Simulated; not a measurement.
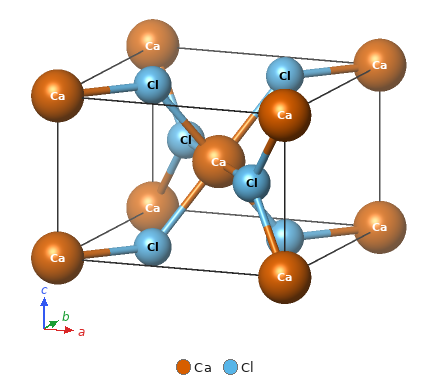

An orthographic ball-and-stick view of the structure, slightly off an axis. The conventional unit cell is outlined; an atom on or near a face, edge or corner is repeated at each equivalent position.

The lattice constants are a = 6.25 Å, b = 6.49 Å, c = 4.24 Å, α = 90.00°, β = 90.00°, γ = 90.00°.

Pairs joined by sticks: Ca–Cl up to 3.47 Å (cut-off distances).

Formula?

Answer. CaCl2. The cell holds 2 Ca, 4 Cl, counting shared atoms by their share.

Give the space group.

Answer. Pnnm (No. 58), with Ca on 2a and Cl on 4g.

Describe the environment of the Cl atoms.

Answer. Each Cl has three Ca at about 2.8 Å.

Describe the coordination of Ca.

Answer. Each Ca has six Cl in a distorted octahedral arrangement at about 2.8 Å.

The structure comes from a structure as deposited in the Crystallography Open Database. Earlier steps of the study, as a rule a relaxation of our own, may have changed the cell and positions, so they can lie some per cent off the listed ones. It was the input of a calculation with the program.

The run behind this (6 atoms in its input, 2 SCF iterations) took 72 s of wall time on one thread of Arm Neoverse V1, with a peak memory of 0.76 GiB. The command was `dft run input.yaml --threads 1 --pin off --max-ram 2560MiB --backend cpu --events-out ev --progress --plain --runs-dir out`. The host was shared, and the program was a development build.
